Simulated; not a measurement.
Run report: CdTe, single-point calculation

System: CdTe (4 atoms in the cell).
Method: DFT, LDA, plane waves, PAW, no spin polarisation.

The structure derives from a Materials Project entry. The geometry comes from this level: r2SCAN. Figures and captions count atoms from 1; the log counts them from 0 in places.

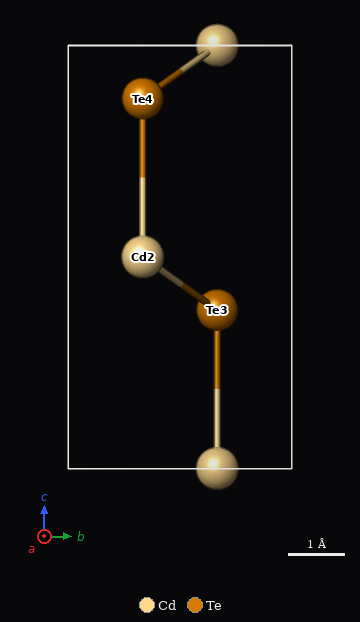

Fig. 1: The structure (ball-and-stick view of the cell of the calculation, along the a axis; atoms are numbered from 1 in the order of the input). Near neighbours in the crystal (not all of them lie inside the picture): Cd has 4 Te at 2.84 Å; Te has 4 Cd at 2.84 Å.

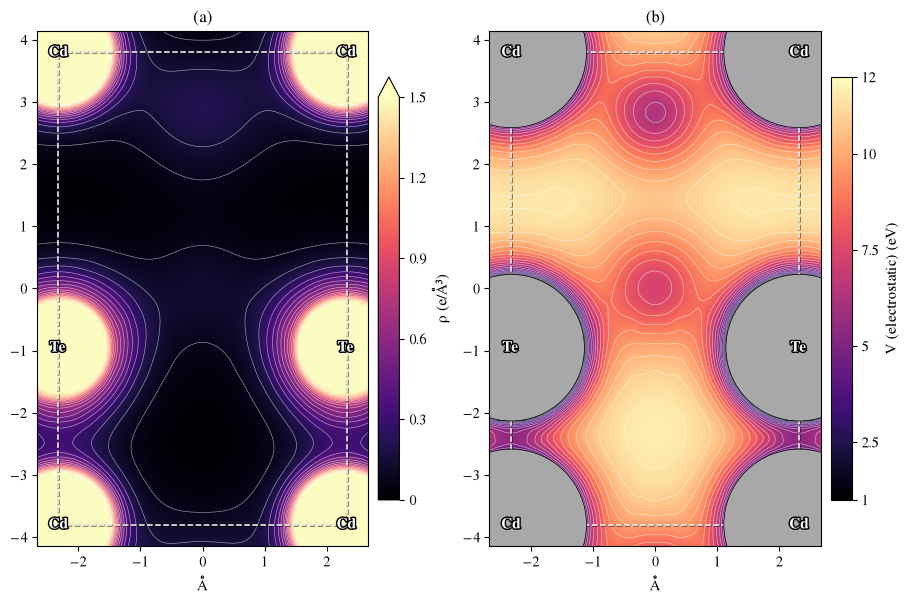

Fig. 2: (a) valence pseudo-density; (b) electrostatic potential energy of an electron on the (010) plane of the conventional cell. Grey discs, where drawn, cover atomic cores. Atoms in the plane: Cd and Te. Cd–Te (2.84 Å): ρ is about 0.33 e/Å³ halfway. Away from the nuclei the density in this plane falls to 0.01 e/Å³ at its lowest. Outside the cores the potential energy rises away from the atoms and is highest about 2.7 Å from the nearest atoms; outside the discs it spans about 10 eV, and its zero is arbitrary. In a PAW calculation such maps are meaningful between the atoms, not at the nuclei.

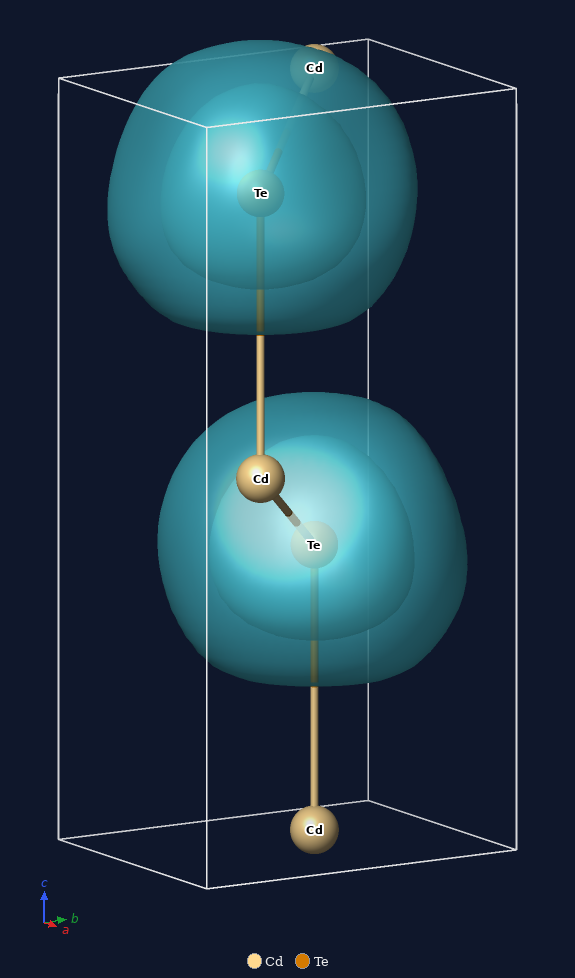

Fig. 3: Isosurface of the electron localisation function at 0.55 (cyan), seen slightly off an axis. Core shells and regions of very low density are left out. Sticks mark near contacts. The outline is the cell set on symmetry axes. Profiles from the grid: Cd–Te (2.84 Å): the ELF is about 0.50 at the midpoint.

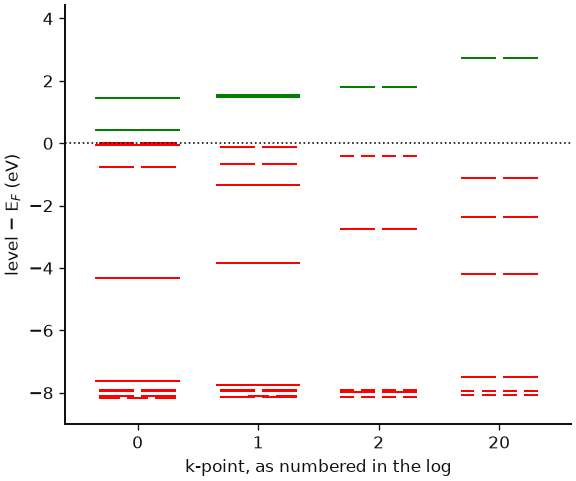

Fig. 4: Kohn–Sham levels near the Fermi level (dotted) at the few k-points that the log prints; levels within 0.02 eV of each other stand side by side. Among these points the highest filled and lowest empty levels are 0.44 eV apart, which is the gap on the mesh.

These pictures come from the run below.

## Input file
```yaml
crystal:
  lattice:
    - [4.6340867953, 0.0, 0.0]
    - [-2.3170433977, 4.0132368881, 0.0]
    - [0.0, 0.0, 7.5962988206]
  atoms:
    - { symbol: Cd, position: [0.3333333333, 0.6666666667, 0.0002658733] }
    - { symbol: Cd, position: [0.6666666667, 0.3333333333, 0.5002658733] }
    - { symbol: Te, position: [0.3333333333, 0.6666666667, 0.3747341267] }
    - { symbol: Te, position: [0.6666666667, 0.3333333333, 0.8747341267] }
kpoints:
  mp_grid: { grid: [6, 6, 4] }
  band_path:
    path:
      - [0.0, 0.0, 0.0]
      - [0.5, 0.0, 0.0]
      - [0.3333333333, 0.3333333333, 0.0]
      - [0.0, 0.0, 0.5]
      - [0.5, 0.0, 0.5]
      - [0.3333333333, 0.3333333333, 0.5]
    npoints: 1
hamiltonian:
  xc: lda
scf:
  occupations: { method: fixed }
  n_extra_bands: 5
output:
  forces: true
  stress: true
  eigenvalues: true
  write_density: true
  write_potential: true
  elf: true
  volumetric_format: npy
```

Command:
```bash
dft run input.yaml --threads 2 --pin off --max-ram 2211MiB --backend cpu --events-out ev --progress --plain --runs-dir out
```

## The program's output
```
scf.n_extra_bands = 5 over 36 filled bands (N_el = 72.0): the run solves 41 bands
Engine: dft, aarch64-unknown-linux-gnu
Pseudopotentials: kind: paw
Pseudopotential: Cd, paw, valence charge 20, recommended cutoff 420 eV (normal), Cd.paw
Pseudopotential: Te, paw, valence charge 16, recommended cutoff 420 eV (normal), Te.paw
Functional definition: SPW92
  exchange = slater_x
  correlation = pw_c
Crystal: 4 atoms, lattice volume = 141.274 Å³
Basis set: ecut = 420 eV, 2779 PW (Γ)
Bands: 41, of which v1, the nominal top of the filled ones, is band 36 counted from 1 (35 counted from 0)
Symmetry: 12 space group operations
Space group: P63mc (ITA 186), of the structure as read, at distance tolerance 5.2e-5 Å
k-points: 21 of 144 (time reversal used)
Non-local potential: Cd, projectors of the file, l = 0: 3, l = 1: 2, l = 2: 2, l = 3: 1
Non-local potential: Te, projectors of the file, l = 0: 2, l = 1: 2, l = 2: 2, l = 3: 2
PAW form: soft (Blöchl's): semilocal exchange-correlation on the pseudo side does not see the compensation charge
PAW frozen core: Cd, regenerated for the run's functional, and the local potential with it (the file was generated under x = pbe(κ = 0.804, μ = 0.2195149727645171), c = pbe(β = 0.06672455060314922))
PAW frozen core: Te, regenerated for the run's functional, and the local potential with it (the file was generated under x = pbe(κ = 0.804, μ = 0.2195149727645171), c = pbe(β = 0.06672455060314922))
PAW one-centre angular grid: Cd, 590 points (default); XC on 64 Gauss nodes
PAW one-centre angular grid: Te, 590 points (default); XC on 64 Gauss nodes
Initial density: superposition of atomic densities (neutral atoms: chi_scale 0, normalization atom), corrected by the library's trained network
Initial wavefunctions: pseudopotential atomic-orbital guess
Functional: x = slater, c = lda
SCF iter   1: F=—  HF=-29891.527645 eV  |F-HF|=—  |Δ(HF+E_count)|=         —  Δρ=6.37e-3  dr2=4.43e-2  ethr=1.77e-3  ⟨swp⟩=5.0  Hψ=2716  notcnv=0  defer=61
preconditioner: auto → Resta (q_TF=auto, 2.438 Å⁻¹)  ε∞=4.4  [insulator: Δε(μ)=0.394 eV  Ē_g=10.118 eV  n_scr=34 (ndim 8)  ℏωp=18.7 eV  f_vac=0.200  ε∞_Penn≈4.4]
SCF iter   2: F=—  HF=-29891.514275 eV  |F-HF|=—  |Δ(HF+E_count)|=   1.34e-2  Δρ=2.58e-3  dr2=8.22e-3  ethr=6.15e-5  ⟨swp⟩=2.0  Hψ=1437  notcnv=0  defer=62
SCF iter   3: F=—  HF=-29891.512679 eV  |F-HF|=—  |Δ(HF+E_count)|=   1.60e-3  Δρ=7.78e-4  dr2=8.09e-4  ethr=1.14e-5  ⟨swp⟩=2.3  Hψ=1110  notcnv=0  defer=62
SCF iter   4: F=—  HF=-29891.512696 eV  |F-HF|=—  |Δ(HF+E_count)|=   1.66e-5  Δρ=1.96e-4  dr2=7.10e-5  ethr=1.12e-6  ⟨swp⟩=2.5  Hψ=1204  notcnv=0  defer=62
SCF iter   5: F=—  HF=-29891.512722 eV  |F-HF|=—  |Δ(HF+E_count)|=   2.63e-5  Δρ=6.30e-5  dr2=9.53e-6  ethr=9.86e-8  ⟨swp⟩=2.0  Hψ=1178  notcnv=0  defer=40
SCF iter   6: F=—  HF=-29891.512727 eV  |F-HF|=—  |Δ(HF+E_count)|=   5.22e-6  Δρ=1.34e-5  dr2=4.62e-7  ethr=1.32e-8  ⟨swp⟩=2.0  Hψ=1010  notcnv=0  defer=40
SCF iter   7: F=-29891.512728 eV  HF=-29891.512728 eV  |F-HF|=9.13e-9  |Δ(HF+E_count)|=   3.22e-7  Δρ=3.06e-6  dr2=1.68e-8  ethr=1.39e-10  ⟨swp⟩=16.7  Hψ=6624  notcnv=0
SCF 1 converged in 7 iterations: F = -29891.512728 eV  dr2 = 1.68e-8
  greatest PAW one-centre occupation: 1.000 electrons in one spin orbital (limit 2), on the Cd atom at site 1 (counted from 0), in its partial waves of l = 0
NSCF: frozen V_eff on 6 k-points
SCF converged after 7 iterations
Free energy (F): -29891.512728 eV
Harris-Foulkes:  -29891.512728 eV  (|F-HF|=9.13e-9)
Internal energy: -29891.512728 eV  (E = F + TS)
E sigma→0 (E₀):  -29891.512728 eV
Fermi energy:    6.644736 eV
--- Per-component energies (eV) ---
  E_band       = -1629.929136
  E_kinetic    = 1372.241062
  E_local      = -11046.381544  (includes V_loc(G=0)·N_el)
  E_nonlocal   = -527.697747
  E_hartree    = 5536.055926
  E_xc         = -597.202370
  E_vxc        = -650.579114  (∫ρ·V_xc dr)
  E_paw        = -16915.774810  (= ΣΔE_a)
  E_vpaw       = -1849.624965  (= ΣTr[D̂ρ^β])
  E_aug_tail   = -0.000368  (compensation charges beyond the density's cutoff)
  E_ewald      = -7715.643337
  E_core_change = 2.890460  (= ΣΔE_core)
  E_smearing   = -0.000000  (= −TS)
  E_closure    = 0.000000  (closes the sum)
  Σ components = -29891.512728   (vs F -29891.512728, Δ=0.00e0)
--- Forces (eV/Å), atoms counted from 1 ---
  atom   1  Cd    -0.00000000     0.00000000    -0.00659537
  atom   2  Cd     0.00000000    -0.00000000    -0.00659537
  atom   3  Te    -0.00000000     0.00000000     0.00659329
  atom   4  Te     0.00000000    -0.00000000     0.00659329
  max |Σ_I F_I| component: 4.17e-6 eV/Å
--- Stress (GPa, compression-positive) ---
       -2.726843       0.000000       0.000000
        0.000000      -2.726843       0.000000
        0.000000       0.000000      -2.735741
  P = ⅓ Tr σ = -2.7298 GPa (-27.298 kbar)
--- Band table (eV; the first three rows and the last of 21) ---
  k-point 0: bands = ["-95.1823", "-95.1823", "-56.3227", "-56.3226", "-56.3226", "-56.3226", "-56.3226", "-56.3226", "-29.2669", "-29.2668", "-29.2646", "-29.2646", "-29.2645", "-29.2645", "-29.2577", "-29.2577", "-29.2574", "-29.2574", "-4.4449", "-4.0705", "-1.5152", "-1.5091", "-1.5091", "-1.4661", "-1.4661", "-1.2956", "-1.2956", "-1.2659", "-1.2659", "-0.9711", "2.3357", "5.8921", "5.8921", "6.5750", "6.6447", "6.6447", "7.0815", "8.0841", "11.1225", "11.1225", "11.3430"]
  k-point 1: bands = ["-95.1823", "-95.1823", "-56.3227", "-56.3226", "-56.3226", "-56.3226", "-56.3226", "-56.3226", "-29.2669", "-29.2669", "-29.2645", "-29.2645", "-29.2645", "-29.2645", "-29.2576", "-29.2576", "-29.2574", "-29.2574", "-4.3890", "-4.1232", "-1.5039", "-1.5039", "-1.4768", "-1.4736", "-1.4736", "-1.2903", "-1.2903", "-1.2693", "-1.2693", "-1.1146", "2.7964", "5.3140", "5.9904", "5.9904", "6.5202", "6.5202", "8.1195", "8.2035", "11.0919", "11.2381", "11.2381"]
  k-point 2: bands = ["-95.1823", "-95.1823", "-56.3226", "-56.3226", "-56.3226", "-56.3226", "-56.3226", "-56.3226", "-29.2669", "-29.2669", "-29.2645", "-29.2645", "-29.2645", "-29.2645", "-29.2575", "-29.2575", "-29.2575", "-29.2575", "-4.2545", "-4.2545", "-1.4900", "-1.4900", "-1.4900", "-1.4900", "-1.3427", "-1.3427", "-1.2788", "-1.2788", "-1.2788", "-1.2788", "3.9098", "3.9098", "6.2425", "6.2425", "6.2425", "6.2425", "8.4437", "8.4437", "11.5729", "11.5729", "11.5729"]
  k-point 20: bands = ["-95.1823", "-95.1823", "-56.3226", "-56.3226", "-56.3226", "-56.3226", "-56.3226", "-56.3226", "-29.2666", "-29.2666", "-29.2646", "-29.2646", "-29.2645", "-29.2645", "-29.2574", "-29.2574", "-29.2574", "-29.2574", "-3.9795", "-3.9795", "-1.4213", "-1.4213", "-1.4170", "-1.4170", "-1.2959", "-1.2959", "-1.2928", "-1.2928", "-0.8371", "-0.8371", "2.4650", "2.4650", "4.2815", "4.2815", "5.5388", "5.5388", "9.3801", "9.3801", "11.5624", "11.5624", "12.0807"]
```

## File bands.tsv
```
# k_distance	band_0	band_1	band_2	band_3	band_4	band_5	band_6	band_7	band_8	band_9	band_10	band_11	band_12	band_13	band_14	band_15	band_16	band_17	band_18	band_19	band_20	band_21	band_22	band_23	band_24	band_25	band_26	band_27	band_28	band_29	band_30	band_31	band_32	band_33	band_34	band_35	band_36	band_37	band_38	band_39	band_40
# fermi_ev = 6.644736
# lock_threshold_ev = 1e-6
# [0, 0, 0] at k_distance = 0.000000
# [0.5, 0, 0] at k_distance = 0.782808
# [0.3333333333, 0.3333333333, 0] at k_distance = 1.234762
# [0, 0, 0.5] at k_distance = 2.228789
# [0.5, 0, 0.5] at k_distance = 3.011597
# [0.3333333333, 0.3333333333, 0.5] at k_distance = 3.463551
# levels_relative_to = fermi_ev
# free_energy_ev = -29891.512728
# largest_residual_norms_ev = 4.152e-4 4.277e-4 3.166e-4 3.804e-4 3.013e-4 3.399e-4 3.573e-4 3.574e-4 3.484e-4 4.073e-4 3.410e-4 3.941e-4 3.649e-4 3.970e-4 3.589e-4 3.913e-4 3.891e-4 4.171e-4 5.923e-4 9.277e-4 8.105e-4 9.111e-4 8.583e-4 1.011e-3 1.001e-3 7.958e-4 8.926e-4 7.812e-4 7.637e-4 9.311e-4 1.773e-3 2.055e-3 7.212e-4 8.330e-4 6.848e-4 8.412e-4 8.462e-4 1.440e-3 1.781e-3 2.170e-3 2.125e-3
0.000000	-101.827028	-101.827027	-62.967397	-62.967339	-62.967320	-62.967320	-62.967312	-62.967312	-35.911654	-35.911584	-35.909290	-35.909290	-35.909213	-35.909213	-35.902397	-35.902397	-35.902136	-35.902136	-11.089661	-10.715247	-8.159957	-8.153797	-8.153797	-8.110854	-8.110854	-7.940349	-7.940349	-7.910657	-7.910657	-7.615865	-4.309013	-0.752587	-0.752587	-0.069693	0.000000	0.000000	0.436794	1.439401	4.477732	4.477732	4.698288
0.782808	-101.827026	-101.827026	-62.967373	-62.967364	-62.967361	-62.967353	-62.967332	-62.967320	-35.911426	-35.911374	-35.909496	-35.909402	-35.909130	-35.908990	-35.902334	-35.902241	-35.902115	-35.901861	-10.718761	-10.602486	-8.103800	-8.099950	-8.024130	-8.013821	-7.986544	-7.956043	-7.919632	-7.895709	-7.635775	-7.475870	-4.262603	-3.711769	-2.588960	-1.766539	-1.358648	-0.742362	2.334827	2.473378	3.997534	5.128095	5.356565
1.234762	-101.827026	-101.827026	-62.967364	-62.967364	-62.967356	-62.967353	-62.967353	-62.967338	-35.911361	-35.911361	-35.909330	-35.909330	-35.909286	-35.909154	-35.902275	-35.902120	-35.902120	-35.902032	-10.632416	-10.632416	-8.114208	-8.047855	-8.047855	-8.020399	-7.945985	-7.945985	-7.943193	-7.915075	-7.487231	-7.487231	-3.908760	-3.908760	-2.888511	-1.861203	-1.861203	-1.678467	3.294111	3.929748	3.929748	6.233485	6.233485
2.228789	-101.827027	-101.827027	-62.967368	-62.967368	-62.967317	-62.967317	-62.967317	-62.967317	-35.911628	-35.911628	-35.909254	-35.909254	-35.909254	-35.909254	-35.902270	-35.902270	-35.902270	-35.902270	-10.899213	-10.899213	-8.134687	-8.134687	-8.134687	-8.134687	-7.987416	-7.987416	-7.923562	-7.923562	-7.923562	-7.923562	-2.734939	-2.734939	-0.402274	-0.402274	-0.402274	-0.402274	1.798947	1.798947	4.928200	4.928200	4.928200
3.011597	-101.827026	-101.827026	-62.967380	-62.967380	-62.967345	-62.967345	-62.967327	-62.967327	-35.911409	-35.911409	-35.909422	-35.909422	-35.909067	-35.909067	-35.902282	-35.902282	-35.902000	-35.902000	-10.652696	-10.652696	-8.081914	-8.081914	-8.060463	-8.060463	-7.957861	-7.957861	-7.910759	-7.910759	-7.566849	-7.566849	-4.238370	-4.238370	-1.364980	-1.364980	-1.307296	-1.307296	2.097538	2.097538	3.743210	3.743210	6.596090
3.463551	-101.827026	-101.827026	-62.967374	-62.967374	-62.967346	-62.967346	-62.967338	-62.967338	-35.911373	-35.911373	-35.909297	-35.909297	-35.909205	-35.909205	-35.902145	-35.902145	-35.902110	-35.902110	-10.624237	-10.624237	-8.066045	-8.066045	-8.061747	-8.061747	-7.940640	-7.940640	-7.937501	-7.937501	-7.481824	-7.481824	-4.179778	-4.179778	-2.363214	-2.363214	-1.105903	-1.105903	2.735374	2.735374	4.917699	4.917699	5.435919
```

## File rho_z.tsv
```
# z_ang	rho[e/angstrom^3]
# format = dft-planar-average/11
# lattice	4.634086795	0.000000000	0.000000000
# lattice	-2.317043398	4.013236888	0.000000000
# lattice	0.000000000	0.000000000	7.596298821
# sites	4
# site	48	-0.000000000	2.675491259	0.002019653
# site	48	2.317043398	1.337745629	3.800169063
# site	52	-0.000000000	2.675491259	2.846592405
# site	52	2.317043398	1.337745629	6.644741815
0.000000	1.218851e0
0.140672	1.107257e0
0.281344	8.700506e-1
0.422017	5.941500e-1
0.562689	3.599005e-1
0.703361	2.043667e-1
0.844033	1.203291e-1
0.984705	8.074355e-2
1.125378	6.325324e-2
1.266050	5.735902e-2
1.406722	5.885767e-2
1.547394	6.642488e-2
1.688066	7.986931e-2
1.828739	1.000618e-1
1.969411	1.277731e-1
2.110083	1.722946e-1
2.250755	2.594100e-1
2.391427	4.064105e-1
2.532100	5.935038e-1
2.672772	7.680807e-1
2.813444	8.734333e-1
2.954116	8.856024e-1
3.094788	8.378484e-1
3.235461	8.079411e-1
3.376133	8.653127e-1
3.516805	1.012788e0
3.657477	1.168660e0
3.798149	1.218851e0
3.938822	1.107257e0
4.079494	8.700506e-1
4.220166	5.941500e-1
4.360838	3.599005e-1
4.501510	2.043667e-1
4.642183	1.203291e-1
4.782855	8.074355e-2
4.923527	6.325324e-2
5.064199	5.735902e-2
5.204871	5.885767e-2
5.345544	6.642488e-2
5.486216	7.986931e-2
5.626888	1.000618e-1
5.767560	1.277731e-1
5.908232	1.722946e-1
6.048905	2.594100e-1
6.189577	4.064105e-1
6.330249	5.935038e-1
6.470921	7.680807e-1
6.611593	8.734333e-1
6.752266	8.856024e-1
6.892938	8.378484e-1
7.033610	8.079411e-1
7.174282	8.653127e-1
7.314954	1.012788e0
7.455627	1.168660e0
```

## Summary

```json
{"quantity": "outcome", "value": "converged"}
{"quantity": "space group (tolerance 0.01 Å)", "value": "P6₃mc (186)"}
{"quantity": "electrons treated", "value": "72"}
{"quantity": "free energy", "value": "−29891.5127 eV"}
{"quantity": "Fermi energy", "value": "6.645 eV"}
{"quantity": "gap on the k-point mesh", "value": "0.44 eV"}
{"quantity": "pressure", "value": "−2.73 GPa"}
{"quantity": "largest force (length of the vector)", "value": "0.007 eV/Å"}
{"quantity": "hardware", "value": "2 threads of Arm Neoverse N1, 98 GiB of memory available, shared host"}
{"quantity": "wall time", "value": "14 s (CPU time 27 s)"}
{"quantity": "peak memory", "value": "0.41 GiB"}
```
